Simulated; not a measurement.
Run report: Ta4N, geometry relaxation (part 2 of 2)

Ta4N (slab, 5 atoms in the cell); DFT PBE, scalar-relativistic, plane waves, PAW, PAW set soft_1, no spin polarisation; cutoff 420 eV, 9×6×1 k-mesh, Gaussian smearing of 0.1 eV. The structure derives from an entry of the Crystallography Open Database. The input holds or restrains some coordinates.

Geometry of the input (Å; fractional positions):
```
2.9862  0.0000  0.0000
0.0000  4.2231  0.0000
0.0000  0.0000  19.7920
Ta 0.5000  0.5000  0.2021
Ta 0.0000  0.0000  0.2775
Ta 0.5000  0.5000  0.3569
Ta 0.0000  0.0000  0.4190
N  0.3333  0.5000  0.4513
```

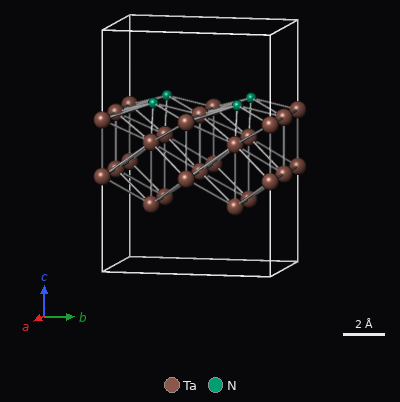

**Figure 1.** The geometry at step 1 of the log (ball-and-stick view of the 2 × 2 repeat of the cell, with the vacuum cut short, seen slightly off an axis).

What the program printed, continued:
```
SCF iter   1: F=—  HF=-40112.325686 eV  |F-HF|=—  |Δ(HF+E_count)|=         —  Δρ=3.26e-3  dr2=2.44e-2  ethr=4.20e-5  p=-0.060 e·Å  D=-4.38e-2 V/Å  ΔV_dip=0.87 eV  dr2_dipole=2.50e-6  V_vac-E_F(+/−)=4.60/3.73 eV  ⟨swp⟩=2.0  Hψ=2079  notcnv=0  defer=15
efield: sawtooth ramp at fractional position 0.8067 (handed on by an earlier solve), width 0.0400; the density the first Hamiltonian is built on has a dipole p = -0.060 e·Å; the dipole correction subtracts the counter field D = -4.38e-2 V/Å, which shifts the + side's vacuum level by +0.87 eV against the − side's; the planar-averaged density in the ramp window peaks in size at 3.6e-6 e/Å³
preconditioner: auto → LDOS  [metal: Δε(μ)=0.024 eV  Ē_g=4.632 eV  σ=0.100 eV  W_gap=0.13  n_scr=36 (ndim 8)  ℏωp=11.8 eV  f_vac=0.579  D(μ)=5.53/eV (n_scr^D=30)  β→1.0]
SCF iter   2: F=—  HF=-40112.322349 eV  |F-HF|=—  |Δ(HF+E_count)|=   3.34e-3  Δρ=1.21e-3  dr2=7.54e-3  ethr=4.20e-5  p=-0.049 e·Å  D=-3.52e-2 V/Å  ΔV_dip=0.70 eV  dr2_dipole=9.52e-7  V_vac-E_F(+/−)=4.43/3.73 eV  ⟨swp⟩=2.0  Hψ=1022  notcnv=0  defer=15
SCF iter   3: F=—  HF=-40112.321137 eV  |F-HF|=—  |Δ(HF+E_count)|=   1.21e-3  Δρ=2.64e-4  dr2=5.81e-4  ethr=1.32e-5  p=-0.051 e·Å  D=-3.72e-2 V/Å  ΔV_dip=0.74 eV  dr2_dipole=2.10e-5  V_vac-E_F(+/−)=4.47/3.73 eV  ⟨swp⟩=2.2  Hψ=1092  notcnv=0  defer=15
SCF iter   4: F=-40112.321049 eV  HF=-40112.321078 eV  |F-HF|=2.82e-5  |Δ(HF+E_count)|=   5.98e-5  Δρ=8.51e-5  dr2=3.98e-5  ethr=1.52e-7  p=-0.050 e·Å  D=-3.66e-2 V/Å  ΔV_dip=0.72 eV  dr2_dipole=6.28e-6  V_vac-E_F(+/−)=4.46/3.73 eV  ⟨swp⟩=19.3  Hψ=7891  notcnv=0
SCF 2 converged in 4 iterations: F = -40112.321049 eV  dr2 = 3.98e-5
relax step   2: F+E_penalty+E_count = -40112.32104945 eV  Δ(F+E_penalty+E_count) = -3.196e-2 eV  max|allowed force component| = 1.994e-1 eV/Å  Δτ_max = 0.0454 Å  (4 SCF iters, dr2 threshold 8.66e-5 eV, accepted)
SCF iter   1: F=—  HF=-40112.322061 eV  |F-HF|=—  |Δ(HF+E_count)|=         —  Δρ=6.58e-4  dr2=1.07e-3  ethr=1.53e-5  p=-0.050 e·Å  D=-3.66e-2 V/Å  ΔV_dip=0.72 eV  dr2_dipole=3.69e-6  V_vac-E_F(+/−)=4.46/3.73 eV  ⟨swp⟩=2.0  Hψ=1278  notcnv=0
efield: sawtooth ramp at fractional position 0.8067 (handed on by an earlier solve), width 0.0400; the density the first Hamiltonian is built on has a dipole p = -0.050 e·Å; the dipole correction subtracts the counter field D = -3.66e-2 V/Å, which shifts the + side's vacuum level by +0.72 eV against the − side's; the planar-averaged density in the ramp window peaks in size at 3.7e-6 e/Å³
preconditioner: auto → LDOS  [metal: Δε(μ)=0.027 eV  Ē_g=4.634 eV  σ=0.100 eV  W_gap=0.15  n_scr=36 (ndim 8)  ℏωp=11.8 eV  f_vac=0.579  D(μ)=5.64/eV (n_scr^D=30)  β→1.0]
SCF iter   2: F=—  HF=-40112.321923 eV  |F-HF|=—  |Δ(HF+E_count)|=   1.38e-4  Δρ=2.55e-4  dr2=2.88e-4  ethr=1.88e-6  p=-0.048 e·Å  D=-3.48e-2 V/Å  ΔV_dip=0.69 eV  dr2_dipole=4.65e-7  V_vac-E_F(+/−)=4.42/3.73 eV  ⟨swp⟩=2.0  Hψ=1108  notcnv=0
SCF iter   3: F=—  HF=-40112.321884 eV  |F-HF|=—  |Δ(HF+E_count)|=   3.91e-5  Δρ=6.20e-5  dr2=3.43e-5  ethr=5.05e-7  p=-0.048 e·Å  D=-3.51e-2 V/Å  ΔV_dip=0.69 eV  dr2_dipole=1.94e-6  V_vac-E_F(+/−)=4.43/3.73 eV  ⟨swp⟩=2.6  Hψ=1131  notcnv=0
SCF iter   4: F=—  HF=-40112.321882 eV  |F-HF|=—  |Δ(HF+E_count)|=   1.37e-6  Δρ=2.31e-5  dr2=2.98e-6  ethr=6.01e-8  p=-0.048 e·Å  D=-3.49e-2 V/Å  ΔV_dip=0.69 eV  dr2_dipole=3.98e-7  V_vac-E_F(+/−)=4.42/3.73 eV  ⟨swp⟩=2.1  Hψ=979  notcnv=0
SCF iter   5: F=-40112.321882 eV  HF=-40112.321883 eV  |F-HF|=4.91e-7  |Δ(HF+E_count)|=   5.95e-7  Δρ=1.13e-5  dr2=8.23e-7  ethr=4.36e-9  p=-0.048 e·Å  D=-3.48e-2 V/Å  ΔV_dip=0.69 eV  dr2_dipole=3.84e-9  V_vac-E_F(+/−)=4.42/3.73 eV  ⟨swp⟩=17.5  Hψ=6521  notcnv=0
SCF 3 converged in 5 iterations: F = -40112.321882 eV  dr2 = 8.23e-7
relax step   3: F+E_penalty+E_count = -40112.32188242 eV  Δ(F+E_penalty+E_count) = -8.330e-4 eV  max|allowed force component| = 1.202e-2 eV/Å  Δτ_max = 0.0086 Å  (5 SCF iters, dr2 threshold 2.48e-6 eV, accepted)
iter 1 solved again at ethr=1.45e-9 eV; its pass at ethr=3.10e-3 eV (dr2=8.28e-7 eV) is discarded
SCF iter   1: F=—  HF=-40112.321828 eV  |F-HF|=—  |Δ(HF+E_count)|=         —  Δρ=1.14e-5  dr2=8.28e-7  ethr=1.45e-9  p=-0.048 e·Å  D=-3.48e-2 V/Å  ΔV_dip=0.69 eV  dr2_dipole=3.90e-9  V_vac-E_F(+/−)=4.42/3.73 eV  ⟨swp⟩=1.0  Hψ=1880  notcnv=0
efield: sawtooth ramp at fractional position 0.8067 (handed on by an earlier solve), width 0.0400; the density the first Hamiltonian is built on has a dipole p = -0.048 e·Å; the dipole correction subtracts the counter field D = -3.48e-2 V/Å, which shifts the + side's vacuum level by +0.69 eV against the − side's; the planar-averaged density in the ramp window peaks in size at 3.8e-6 e/Å³
preconditioner: auto → LDOS  [metal: Δε(μ)=0.028 eV  Ē_g=4.632 eV  σ=0.100 eV  W_gap=0.16  n_scr=36 (ndim 8)  ℏωp=11.8 eV  f_vac=0.579  D(μ)=5.67/eV (n_scr^D=30)  β→1.0]
SCF iter   2: F=—  HF=-40112.321883 eV  |F-HF|=—  |Δ(HF+E_count)|=   5.49e-5  Δρ=9.95e-6  dr2=4.11e-7  ethr=1.45e-9  p=-0.048 e·Å  D=-3.47e-2 V/Å  ΔV_dip=0.69 eV  dr2_dipole=1.23e-8  V_vac-E_F(+/−)=4.42/3.73 eV  ⟨swp⟩=2.0  Hψ=956  notcnv=0
SCF iter   3: F=-40112.321883 eV  HF=-40112.321883 eV  |F-HF|=9.07e-9  |Δ(HF+E_count)|=   2.54e-9  Δρ=2.36e-6  dr2=4.42e-8  ethr=1.75e-10  p=-0.048 e·Å  D=-3.47e-2 V/Å  ΔV_dip=0.69 eV  dr2_dipole=1.32e-9  V_vac-E_F(+/−)=4.42/3.73 eV  ⟨swp⟩=9.0  Hψ=5482  notcnv=0
SCF 4 converged in 3 iterations: F = -40112.321883 eV  dr2 = 4.42e-8
relax step   4: F+E_penalty+E_count = -40112.32188302 eV  Δ(F+E_penalty+E_count) = -6.007e-7 eV  max|allowed force component| = 1.218e-2 eV/Å  Δτ_max = 0.0000 Å  (3 SCF iters, accepted)
WARN: The output density's exchange-correlation potential varies sharply where the density is thin. Do not read a vacuum level from v_tot or v_xc, or from such a field of the output density. On a cell that repeats whose density bears no net charge and no dipole along the vacuum's axis use v_es (v_loc + v_h of the components); under efield.dipole_correction with no amplitude use v_es + v_field, which holds any external_charges[].barrier, or the levels of the report's work_function block, which leave it out; under a non-zero efield.amplitude the vacuum is tilted and has no level; on a cell that repeats and bears such a dipole with no correction it is tilted too, and efield.dipole_correction with no amplitude gives each side of its ramp a level where efield: is served; in a cell that repeats whose density bears a net charge (total_charge, or a fill off its count) it is curved and has none; of a slab under crystal.periodic whose density bears no net charge use v_es, which has a level on each side, short of where the two are joined; of another it falls or rises all the way out and has none; of a slab beside external_charges read slab_vacuum_level instead, which it has where they leave it neutral. The grid or the basis barely resolves most such structure, and the values can differ between equally converged runs; as a rule a tighter scf.convergence.dr2_threshold does not remove it. Where the density itself ripples (under the LDA too) a higher basis.ecutwfc lessens it. The files hold the spikes' plane waves up to the density's cutoff. Files: v_tot_of_output_density and the like, and their columns of v_z.tsv (output.write_potential); v_xc_of_output_density and the like, and their columns of v_comp_z.tsv (output.write_potential_components). Measured: with its Gaussian average of σ = 0.25 Å subtracted twice, the exchange-correlation potential is over 0.1 eV at 4 of the grid points where the equally averaged density (valence and model cores) is under 1e-3 e/Å³, and 0.110 eV at the most among them, at an averaged density of 5.7e-8 e/Å³. The input density's (outcome.potential() and, of a run that writes arrays, v_tot and v_xc) is over 0.1 eV, so measured, at 7 points of its own thin density, 0.106 eV at the most. See output.write_potential in the manual, Limitations
SCF converged after 3 iterations
Free energy (F): -40112.321883 eV
Harris-Foulkes:  -40112.321883 eV  (|F-HF|=9.07e-9)
Internal energy: -40112.293518 eV  (E = F + TS)
E sigma→0 (E₀):  -40112.307701 eV
Entropy (-TS):   -0.028365 eV (-5.673 meV/atom)
Fermi energy:    3.074644 eV
Dipole field:    D = -0.034771 V/Å  (p = -0.047962 e·Å, saw-weighted, corrected)
Work function:   Φ+ = 4.4208 eV   Φ− = 3.7326 eV
Levels:          The Fermi level and band energies are counted from a zero that moves with the ramp; work functions are not
--- Per-component energies (eV) ---
  E_band       = -1277.816523
  E_kinetic    = 1689.270080
  E_local      = -39221.451991  (includes V_loc(G=0)·N_el)
  E_nonlocal   = -7.828310
  E_hartree    = 18846.785342
  E_xc         = -1337.492213
  E_vxc        = -1000.408759  (∫ρ·V_xc dr)
  E_paw        = -33345.352184  (= ΣΔE_a)
  E_vpaw       = -430.926304  (= ΣTr[D̂ρ^β])
  E_aug_tail   = 0.001174  (compensation charges beyond the density's cutoff)
  E_efield     = 0.000834  (sawtooth field / dipole correction)
  E_vefield    = -0.038297  (∫n·V_field dr)
  E_ewald      = 13263.773751
  E_smearing   = -0.028365  (= −TS)
  E_closure    = 0.000000  (closes the sum)
  Σ components = -40112.321883   (vs F -40112.321883, Δ=0.00e0)
--- Forces (eV/Å), atoms counted from 1 ---
  atom   1  Ta    -0.16223117     0.00000000     1.61306006
  atom   2  Ta     0.36717126     0.00000000    -1.72821435
  atom   3  Ta     0.59692311     0.00000000    -2.57713454
  atom   4  Ta     0.58075600     0.00000000     2.68019725
  atom   5  N     -1.38263108     0.00000000     0.01218495
  max |Σ_I F_I| component: 9.34e-5 eV/Å
--- Band table (eV; the first three rows and the last of 20) ---
  k-point 0: bands = ["-65.1399", "-64.9567", "-64.5609", "-64.3806", "-31.9254", "-31.7076", "-31.5477", "-31.5128", "-31.3393", "-31.1811", "-31.0726", "-31.0472", "-30.8622", "-30.7754", "-30.6868", "-30.6451", "-11.2345", "-3.7829", "-1.6277", "-1.2887", "-0.9652", "-0.4028", "0.2510", "0.8718", "2.1247", "2.3311", "2.5341", "2.8989", "3.0682", "3.3211", "3.6387", "3.7014", "4.6584", "4.9032", "4.9322"]
  k-point 1: bands = ["-65.1391", "-64.9562", "-64.5606", "-64.3822", "-31.9267", "-31.7267", "-31.5965", "-31.4791", "-31.3271", "-31.1588", "-31.0665", "-31.0415", "-30.8416", "-30.7748", "-30.7128", "-30.6615", "-11.1456", "-3.5525", "-2.1230", "-1.2796", "-0.8152", "-0.3159", "0.4749", "0.9782", "2.0160", "2.3398", "2.4090", "2.8589", "3.3074", "3.4897", "3.5944", "3.8295", "4.4729", "4.6105", "5.1879"]
  k-point 2: bands = ["-65.1373", "-64.9552", "-64.5602", "-64.3855", "-31.9226", "-31.7837", "-31.6288", "-31.4535", "-31.3041", "-31.1484", "-31.0537", "-30.9703", "-30.8546", "-30.7709", "-30.7427", "-30.7014", "-10.9612", "-3.1190", "-2.5313", "-1.4384", "-0.8284", "-0.0183", "0.7607", "1.1483", "1.8247", "2.2170", "2.3927", "3.0165", "3.4371", "3.5502", "3.8786", "4.1171", "4.2423", "4.4860", "4.7532"]
  k-point 19: bands = ["-65.1083", "-64.9272", "-64.5319", "-64.3578", "-31.9285", "-31.9213", "-31.6403", "-31.6225", "-31.5084", "-31.4957", "-31.1832", "-31.1318", "-31.0473", "-30.8853", "-30.8668", "-30.7290", "-10.4800", "-1.7410", "-1.5623", "-0.5252", "-0.2703", "0.6357", "0.7867", "1.4267", "1.5542", "1.7200", "2.2121", "2.6415", "2.8094", "3.3734", "3.8040", "4.3550", "4.6616", "4.8874", "5.3994"]
--- Relaxed structure (4 steps of the walk, 4 accepted, 0 SCFs on fresh bases) ---
  F+E_penalty+E_count = -40112.32188302 eV   max|allowed force component| = 1.218e-2 eV/Å
  atoms:
    - { symbol: Ta, position: [0.5, 0.5, 0.20210145870000001] }
    - { symbol: Ta, position: [0.0, 0.0, 0.27754038430000005] }
    - { symbol: Ta, position: [0.5, 0.5, 0.35685102170000005] }
    - { symbol: Ta, position: [0.0, 0.0, 0.41895830620000013] }
    - { symbol: N, position: [0.3333333333, 0.5, 0.44856970264065116] }
```

Trajectory as extended XYZ (Å, eV, eV/Å), 4 frames, from step=1 to step=4:
```
5
Lattice="2.9862 0.0000 0.0000 0.0000 4.2231 0.0000 0.0000 0.0000 19.7920" Properties=species:S:1:pos:R:3:forces:R:3 step=1 energy=-40112.28909
Ta    1.4931    2.1115    4.0000   -0.1469   0.0000   1.6681
Ta    0.0000    0.0000    5.4931    0.3609   0.0000  -1.7928
Ta    1.4931    2.1115    7.0628    0.3440   0.0000  -1.6155
Ta    0.0000    0.0000    8.2920    0.5543   0.0000   2.9168
N     0.9954    2.1115    8.9320   -1.1123   0.0000  -1.1774
5
Lattice="2.9862 0.0000 0.0000 0.0000 4.2231 0.0000 0.0000 0.0000 19.7920" Properties=species:S:1:pos:R:3:forces:R:3 step=2 energy=-40112.32105
Ta    1.4931    2.1115    4.0000   -0.1598   0.0000   1.6234
Ta    0.0000    0.0000    5.4931    0.3664   0.0000  -1.7375
Ta    1.4931    2.1115    7.0628    0.5498   0.0000  -2.4007
Ta    0.0000    0.0000    8.2920    0.5760   0.0000   2.7193
N     0.9954    2.1115    8.8867   -1.3336   0.0000  -0.1994
5
Lattice="2.9862 0.0000 0.0000 0.0000 4.2231 0.0000 0.0000 0.0000 19.7920" Properties=species:S:1:pos:R:3:forces:R:3 step=3 energy=-40112.32188
Ta    1.4931    2.1115    4.0000   -0.1622   0.0000   1.6128
Ta    0.0000    0.0000    5.4931    0.3672   0.0000  -1.7278
Ta    1.4931    2.1115    7.0628    0.5970   0.0000  -2.5768
Ta    0.0000    0.0000    8.2920    0.5807   0.0000   2.6800
N     0.9954    2.1115    8.8781   -1.3826   0.0000   0.0120
5
Lattice="2.9862 0.0000 0.0000 0.0000 4.2231 0.0000 0.0000 0.0000 19.7920" Properties=species:S:1:pos:R:3:forces:R:3 step=4 energy=-40112.32188
Ta    1.4931    2.1115    4.0000   -0.1622   0.0000   1.6131
Ta    0.0000    0.0000    5.4931    0.3672   0.0000  -1.7282
Ta    1.4931    2.1115    7.0628    0.5969   0.0000  -2.5771
Ta    0.0000    0.0000    8.2920    0.5808   0.0000   2.6802
N     0.9954    2.1115    8.8781   -1.3826   0.0000   0.0122
```

Key numbers:

```csv
quantity,value
outcome,converged under the restraints of the input
electrons treated,57
free energy,−40112.3219 eV
"work function, top face",4.42 eV
"work function, bottom face",3.73 eV
Fermi energy,3.075 eV
gap on the k-point mesh,none (metallic)
final volume,249.60 Å³
work function (upper face),4.42 eV
"largest force (length of the vector) at the end, held atoms and coordinates included",2.742 eV/Å
hardware,"2 threads of Arm Neoverse V1, 24 GiB of memory available, shared host"
wall time,35 s (CPU time 70 s)
peak memory,0.5 GiB
```

Remarks:

Notes on the run: the exchange-correlation potential is rough where the density is thin. Spin–orbit coupling is left out, which matters for Ta. The cell holds an odd number of electrons but the run has no spin polarisation.
